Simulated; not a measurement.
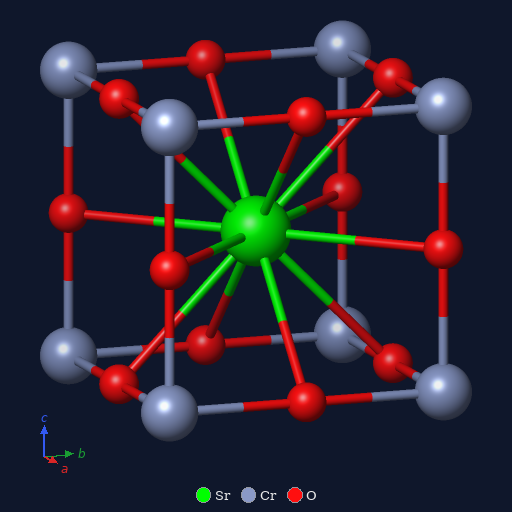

System: SrCrO₃, space group Pm-3m (No. 221). The picture shows the cell.

Starting cell:
```yaml
crystal:
  lattice:
    - [3.89320, 0.00000, 0.00000]
    - [0.00000, 3.89320, 0.00000]
    - [0.00000, 0.00000, 3.89320]
  atoms:
    - { symbol: Sr, position: [0.50000, 0.50000, 0.50000] }
    - { symbol: Cr, position: [0.00000, 0.00000, 0.00000] }
    - { symbol: O, position: [0.50000, 0.00000, 0.00000] }
    - { symbol: O, position: [0.00000, 0.50000, 0.00000] }
    - { symbol: O, position: [0.00000, 0.00000, 0.50000] }
```

How it was computed, with an electronic-structure code: several magnetic starts of one crystal ranked with cell and atoms relaxed in each order, signs over the magnetic atoms (u up, d down), a propagation vector with a half doubling the cell with reversed moments; plane-wave DFT of a periodic cell. Level: PBE.

- cell charge: 0 e
- exact exchange fraction: 0
- potentials: PAW default
- wave cutoff: 420 eV
- k mesh: 10x10x10
- k shift: none
- occupation rule: Gaussian
- occupation width: 0.1 eV

The k mesh is that of the cell as given; doubled cells use half as many points along the doubled vectors; key: 1 = non-magnetic; 2 = ferromagnetic; 3 = antiferromagnetic doubled q=(0 1/2 1/2).

What does the calculation give for the energy above the lowest of each magnetic start?

Among these starts the lowest is no. 3; the next, no. 2, is 25.9 meV/atom higher.

```tsv
magnetic start	energy above the lowest (meV/atom)	largest site moment (μB)	final order
no. 1	63.6	0.000	non-magnetic
no. 2	25.9	1.589	ferromagnetic
no. 3	0.0	1.423	antiferromagnetic
```

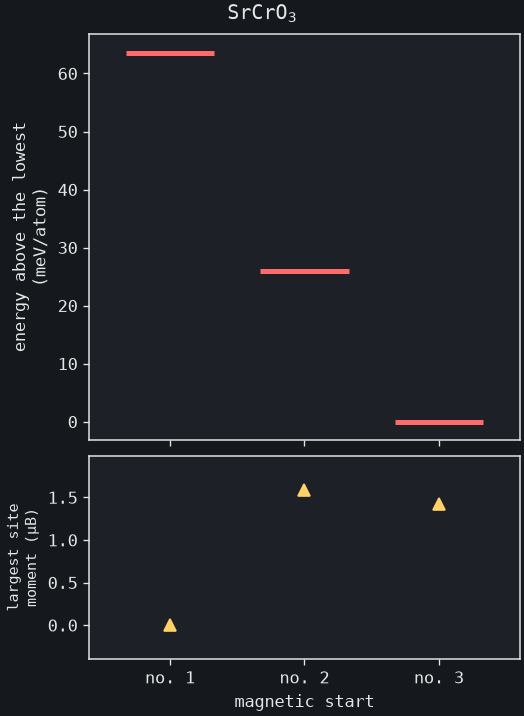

Time and hardware: 3 timed runs behind this (PBE cell relaxation; inputs of 5 to 10 atoms) took 38 s to 5.4 min of wall time each, on one thread of Arm Neoverse V1. Launch command: `dft run input.yaml --threads 1 --pin off --max-ram 2560MiB --backend cpu --events-out ev --progress --plain --runs-dir out`. The hosts were shared, so the times are rough. The program was a development build.
